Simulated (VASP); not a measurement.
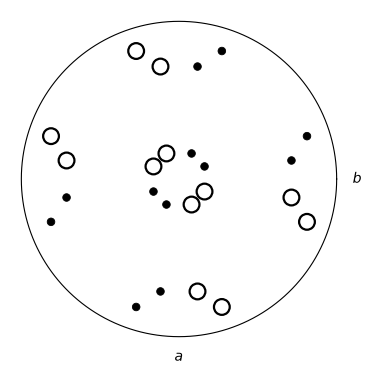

Stereographic projection: filled dots lie in the upper hemisphere, open rings in the lower. The c axis points at the viewer. The poles are all faces of one general form. Computed from the symmetry operations of a computed or model structure of composition GaBi.

**Identify the point group and its elements.**

-43m (Td), order 24, cubic system: three −4 axes, four threefold axes, six mirror planes.

**Can such a crystal be piezoelectric, pyroelectric or chiral?**

It is not centrosymmetric; not polar, but piezoelectricity is allowed; it is not chiral.

The PBE single point behind this (2 atoms in its input) took 20 s on one MPI rank of AMD EPYC 9R45 (Zen 5). Command: `mpirun -np 1 vasp_std > vasp.out`. The host was shared, so the time is rough.
